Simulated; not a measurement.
## Mo$_{2}$N: one change and its effect

System: Mo$_{2}$N (R-3m, 3 atoms in the cell).
Method of run 1: DFT PBEsol, scalar-relativistic, plane waves, PAW, no spin polarisation.

The structure derives from a Materials Project entry. Text and figures count atoms from 1; the logs count them from 0 in places.

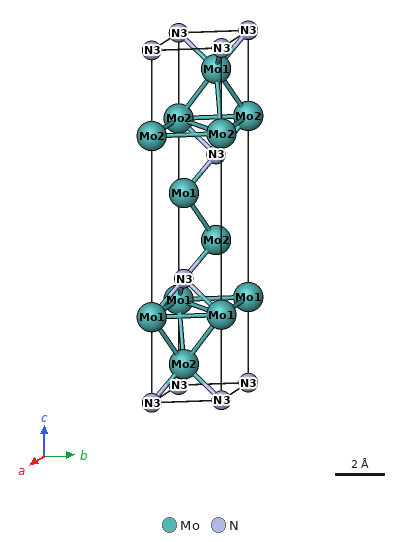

The input geometry (ball-and-stick view of the cell 3 times as large as that of the calculation, set on its symmetry axes, seen slightly off an axis; atoms are numbered from 1 in the order of the input). An atom can appear more than once, as a periodic image.

### Input file, run 1
```yaml
crystal:
  lattice:
    - [1.4407811828, 0.8318354038, 5.0020960731]
    - [-1.4407811828, 0.8318354038, 5.0020960731]
    - [0.0, -1.6636708075, 5.0020960731]
  atoms:
    - { symbol: Mo, position: [0.24289148, 0.24289148, 0.24289148] }
    - { symbol: Mo, position: [0.75710852, 0.75710852, 0.75710852] }
    - { symbol: "N", position: [0.0, 0.0, 0.0] }
basis:
  ecutwfc: 420
kpoints:
  mp_grid: { grid: [18, 18, 18] }
hamiltonian:
  xc: pbesol
scf:
  occupations: { method: gaussian, width: 0.1 }
output:
  forces: true
  stress: true
  eigenvalues: true
relax:
  adjacent_minimum: "off"
  f_tol: 0.01
  max_steps: 60
  cell: { stress_tol: 0.05 }
```

Launched with:
```bash
dft run input.yaml --threads 1 --pin off --max-ram 2560MiB --backend cpu --events-out ev --progress --plain --runs-dir out
```

Hardware: 1 thread of Arm Neoverse V1, 24 GiB of memory available, shared host.

### Output, shortened to warnings, some set-up lines, iterations and results (run 1)
```
Basis set: ecut = 420 eV, 695 PW (Γ), FFT grids on a1−a3, a2−a3, a3, exchange–correlation on 40×40×72 points (8 copies of the dense FFT grid, shifted against one another)
Symmetry: 12 space group operations
k-points: 580 of 5832
Initial density: superposition of atomic densities (neutral atoms: chi_scale 0, normalization atom), corrected by the library's trained network
[...]
SCF iter   1: F=—  HF=-10174.556451 eV  |F-HF|=—  |Δ(HF+E_count)|=         —  Δρ=2.34e-2  dr2=2.27e-1  ethr=1.77e-3  ⟨swp⟩=5.1  Hψ=54410  notcnv=0
SCF iter   2: F=—  HF=-10174.521779 eV  |F-HF|=—  |Δ(HF+E_count)|=   3.47e-2  Δρ=9.53e-3  dr2=4.27e-2  ethr=6.88e-4  ⟨swp⟩=1.6  Hψ=17407  notcnv=0  defer=102
SCF iter   3: F=—  HF=-10174.514467 eV  |F-HF|=—  |Δ(HF+E_count)|=   7.31e-3  Δρ=1.99e-3  dr2=1.90e-3  ethr=1.29e-4  ⟨swp⟩=2.0  Hψ=15072  notcnv=0  defer=102
SCF iter   4: F=—  HF=-10174.513952 eV  |F-HF|=—  |Δ(HF+E_count)|=   5.15e-4  Δρ=3.02e-4  dr2=4.16e-5  ethr=5.77e-6  ⟨swp⟩=2.0  Hψ=15792  notcnv=0  defer=102
SCF iter   5: F=—  HF=-10174.513952 eV  |F-HF|=—  |Δ(HF+E_count)|=   5.01e-7  Δρ=5.74e-5  dr2=2.26e-6  ethr=1.26e-7  ⟨swp⟩=2.0  Hψ=16472  notcnv=0  defer=112
[... 61 lines ...]
SCF iter   6: F=-10174.535606 eV  HF=-10174.535606 eV  |F-HF|=3.64e-12  |Δ(HF+E_count)|=  1.82e-12  Δρ=3.38e-8  dr2=3.29e-13  ethr=1.00e-12  ⟨swp⟩=1.0  Hψ=12180  notcnv=0
SCF iter   7: F=-10174.535606 eV  HF=-10174.535606 eV  |F-HF|=1.82e-12  |Δ(HF+E_count)|=    0.00e0  Δρ=1.38e-8  dr2=5.28e-14  ethr=1.00e-12  ⟨swp⟩=1.0  Hψ=12180  notcnv=0
SCF iter   8: F=-10174.535606 eV  HF=-10174.535606 eV  |F-HF|=1.82e-12  |Δ(HF+E_count)|=  1.82e-12  Δρ=6.21e-9  dr2=1.37e-14  ethr=1.00e-12  ⟨swp⟩=2.5  Hψ=36585  notcnv=0
SCF 8 converged in 8 iterations: F = -10174.535606 eV  dr2 = 1.37e-14
relax step   8: F+E_penalty+E_count = -10174.53560595 eV  Δ(F+E_penalty+E_count) = +7.761e-6 eV  max|allowed force component| = 1.932e-5 eV/Å  Δτ_max = 0.0000 Å  P = -0.000 …
basis re-selected at this cell: Δ(F+E_penalty+E_count) = +7.761e-6 eV, ΔP = -0.000 GPa vs the last step (what re-selecting the basis moved, of the pressure what is left beyond the Pulay correction that the steps carried, after the strain that the cell walked since its last selection, with what the …
SCF converged after 8 iterations
Free energy (F): -10174.535606 eV
Harris-Foulkes:  -10174.535606 eV  (|F-HF|=1.82e-12)
Internal energy: -10174.526866 eV  (E = F + TS)
E sigma→0 (E₀):  -10174.531236 eV
Entropy (-TS):   -0.008740 eV (-2.913 meV/atom)
Fermi energy:    21.112963 eV
--- Per-component energies (eV) ---
  E_band       = -64.779559
  E_kinetic    = 1016.056635
  E_local      = -1647.127608  (includes V_loc(G=0)·N_el)
  E_nonlocal   = 334.202297
  E_hartree    = 537.898326
  E_xc         = -425.652887
  E_vxc        = -534.775494  (∫ρ·V_xc dr)
  E_paw        = -6409.817351  (= ΣΔE_a)
  E_vpaw       = -308.932218  (= ΣTr[D̂ρ^β])
  E_aug_tail   = 0.000177  (compensation charges beyond the density's cutoff)
  E_ewald      = -3580.533153
  E_core_change = 0.446697  (= ΣΔE_core)
  E_smearing   = -0.008740  (= −TS)
  E_closure    = 0.000000  (closes the sum)
  Σ components = -10174.535606   (vs F -10174.535606, Δ=0.00e0)
--- Forces (eV/Å), atoms counted from 1 ---
  atom   1  Mo     0.00000000    -0.00000000    -0.00001932
  atom   2  Mo     0.00000000     0.00000000     0.00001932
  atom   3  N      0.00000000     0.00000000     0.00000000
  max |Σ_I F_I| component: 3.39e-21 eV/Å
--- Stress (GPa, compression-positive) ---
       -0.000165       0.000000       0.000000
        0.000000      -0.000165      -0.000000
        0.000000      -0.000000      -0.000330
  P = ⅓ Tr σ = -0.0002 GPa (-0.002 kbar)
--- Relaxed structure (6 steps of the walk, 5 accepted, 2 SCFs on fresh bases) ---
  F+E_penalty+E_count = -10174.53560595 eV   max|allowed force component| = 1.932e-5 eV/Å   (the final SCF, on the basis selected at the relaxed cell)
  cell:  # Å, volume = 35.2334 Å³
    - [1.437054139486192, 0.8296835942888287, 4.925127324166972]
    - [-1.437054139486192, 0.8296835942888287, 4.925127324166972]
    - [1.3589068304815602e-33, -1.6593671885284265, 4.925127324175266]
  atoms:
    - { symbol: Mo, position: [0.24325577219519412, 0.24325577219519412, 0.2432557721951941] }
[...]
```

Run 2 used a changed input.

### The two runs side by side

| quantity | run 1 | run 2 |
| --- | --- | --- |
| outcome | converged | converged |
| free energy per atom (eV) | −3391.5119 | −3353.6090 |
| energy per atom, smearing taken to zero (eV) | −3391.5104 | −3353.6076 |
| gap on the mesh (eV) | 0.00 | 0.00 |
| pressure (GPa) | 0.00 | 0.00 |
| volume per atom (Å³) | 11.74 | 11.55 |
| largest force (eV/Å) | 0.000 | 0.000 |
| SCF iterations | 55 | 51 |
| irreducible k-points | 580 | 580 |
| wall time (shared host) | 3.5 min | 3.3 min |

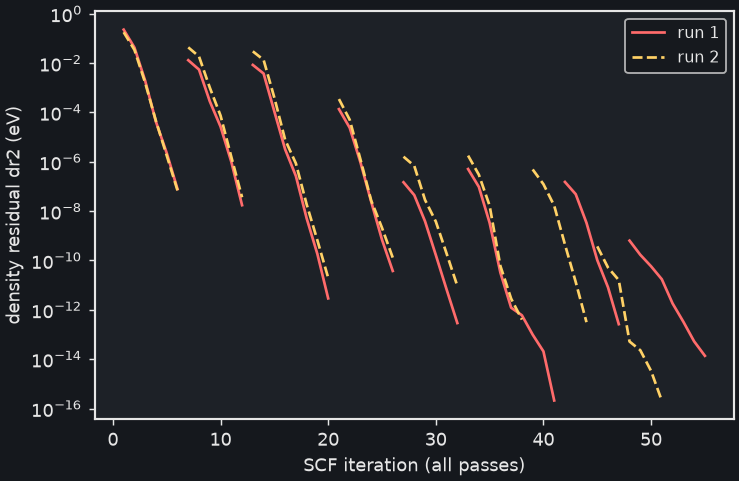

Convergence of the two runs: density residual dr2 against the SCF iteration. A break in a curve parts two SCF passes. Run 1 takes 55 iterations in all, and run 2 takes 51.

What was changed in the input?

The change (lines with − go, lines with + come):
```diff
-  xc: pbesol
+  xc: lda
```

The total energies belong to different methods, so their difference says nothing on which is more stable or more accurate. The volume per atom goes from 11.74 to 11.55 Å³. The functional changes from PBEsol to LDA. The SCF takes 51 iterations over all geometry steps against 55.

### Output, shortened to warnings, some set-up lines, iterations and results (run 2)
```
Basis set: ecut = 420 eV, 695 PW (Γ), FFT grids on a1−a3, a2−a3, a3
Symmetry: 12 space group operations
k-points: 580 of 5832
Initial density: superposition of atomic densities (neutral atoms: chi_scale 0, normalization atom), corrected by the library's trained network
[...]
SCF iter   1: F=—  HF=-10060.801066 eV  |F-HF|=—  |Δ(HF+E_count)|=         —  Δρ=2.12e-2  dr2=1.79e-1  ethr=1.77e-3  ⟨swp⟩=5.1  Hψ=54833  notcnv=0
SCF iter   2: F=—  HF=-10060.774669 eV  |F-HF|=—  |Δ(HF+E_count)|=   2.64e-2  Δρ=9.10e-3  dr2=3.43e-2  ethr=5.43e-4  ⟨swp⟩=1.2  Hψ=16918  notcnv=0  defer=55
SCF iter   3: F=—  HF=-10060.768756 eV  |F-HF|=—  |Δ(HF+E_count)|=   5.91e-3  Δρ=1.89e-3  dr2=1.58e-3  ethr=1.04e-4  ⟨swp⟩=2.0  Hψ=14498  notcnv=0  defer=55
SCF iter   4: F=—  HF=-10060.768308 eV  |F-HF|=—  |Δ(HF+E_count)|=   4.48e-4  Δρ=3.04e-4  dr2=4.48e-5  ethr=4.80e-6  ⟨swp⟩=2.0  Hψ=15388  notcnv=0  defer=55
SCF iter   5: F=—  HF=-10060.768295 eV  |F-HF|=—  |Δ(HF+E_count)|=   1.28e-5  Δρ=5.12e-5  dr2=1.79e-6  ethr=1.36e-7  ⟨swp⟩=2.0  Hψ=16245  notcnv=0  defer=63
[... 57 lines ...]
SCF iter   5: F=-10060.827146 eV  HF=-10060.827146 eV  |F-HF|=5.46e-12  |Δ(HF+E_count)|=    0.00e0  Δρ=7.11e-9  dr2=2.30e-14  ethr=1.00e-12  ⟨swp⟩=1.0  Hψ=12180  notcnv=0
SCF iter   6: F=-10060.827146 eV  HF=-10060.827146 eV  |F-HF|=0.00e0  |Δ(HF+E_count)|=  3.64e-12  Δρ=3.31e-9  dr2=3.34e-15  ethr=1.00e-12  ⟨swp⟩=1.0  Hψ=12180  notcnv=0
SCF iter   7: F=-10060.827146 eV  HF=-10060.827146 eV  |F-HF|=0.00e0  |Δ(HF+E_count)|=    0.00e0  Δρ=8.48e-10  dr2=2.06e-16  ethr=1.00e-12  ⟨swp⟩=2.1  Hψ=32551  notcnv=0
SCF 8 converged in 7 iterations: F = -10060.827146 eV  dr2 = 2.06e-16
relax step   8: F+E_penalty+E_count = -10060.82714627 eV  Δ(F+E_penalty+E_count) = +1.973e-5 eV  max|allowed force component| = 2.078e-4 eV/Å  Δτ_max = 0.0000 Å  P = -0.003 …
basis re-selected at this cell: Δ(F+E_penalty+E_count) = +1.973e-5 eV, ΔP = -0.000 GPa vs the last step (what re-selecting the basis moved, of the pressure what is left beyond the Pulay correction that the steps carried, after the strain that the cell walked since its last selection, with what the …
SCF converged after 7 iterations
Free energy (F): -10060.827146 eV
Harris-Foulkes:  -10060.827146 eV  (|F-HF|=0.00e0)
Internal energy: -10060.818540 eV  (E = F + TS)
E sigma→0 (E₀):  -10060.822843 eV
Entropy (-TS):   -0.008606 eV (-2.869 meV/atom)
Fermi energy:    21.350475 eV
--- Per-component energies (eV) ---
  E_band       = -56.972329
  E_kinetic    = 1019.060700
  E_local      = -1632.250850  (includes V_loc(G=0)·N_el)
  E_nonlocal   = 341.985205
  E_hartree    = 532.480677
  E_xc         = -426.363138
  E_vxc        = -536.021961  (∫ρ·V_xc dr)
  E_paw        = -6296.843703  (= ΣΔE_a)
  E_vpaw       = -314.706946  (= ΣTr[D̂ρ^β])
  E_aug_tail   = 0.000170  (compensation charges beyond the density's cutoff)
  E_ewald      = -3599.913276
  E_core_change = 1.025676  (= ΣΔE_core)
  E_smearing   = -0.008606  (= −TS)
  E_closure    = 0.000000  (closes the sum)
  Σ components = -10060.827146   (vs F -10060.827146, Δ=0.00e0)
--- Forces (eV/Å), atoms counted from 1 ---
  atom   1  Mo     0.00000000     0.00000000     0.00020775
  atom   2  Mo    -0.00000000    -0.00000000    -0.00020775
  atom   3  N      0.00000000     0.00000000    -0.00000000
  max |Σ_I F_I| component: 8.41e-30 eV/Å
--- Stress (GPa, compression-positive) ---
       -0.004583       0.000000       0.000000
        0.000000      -0.004583       0.000000
        0.000000       0.000000      -0.000699
  P = ⅓ Tr σ = -0.0033 GPa (-0.033 kbar)
--- Relaxed structure (6 steps of the walk, 5 accepted, 2 SCFs on fresh bases) ---
  F+E_penalty+E_count = -10060.82714627 eV   max|allowed force component| = 2.078e-4 eV/Å   (the final SCF, on the basis selected at the relaxed cell)
  cell:  # Å, volume = 34.6648 Å³
    - [1.4296081516757582, 0.825384651221996, 4.8962554721738565]
    - [-1.4296081516757582, 0.825384651221996, 4.8962554721738565]
    - [1.3758388046033639e-33, -1.6507693023950496, 4.896255472182108]
  atoms:
    - { symbol: Mo, position: [0.24327639952021102, 0.24327639952021102, 0.24327639952021107] }
[...]
```

For both runs: The cell holds an odd number of electrons but the run has no spin polarisation.
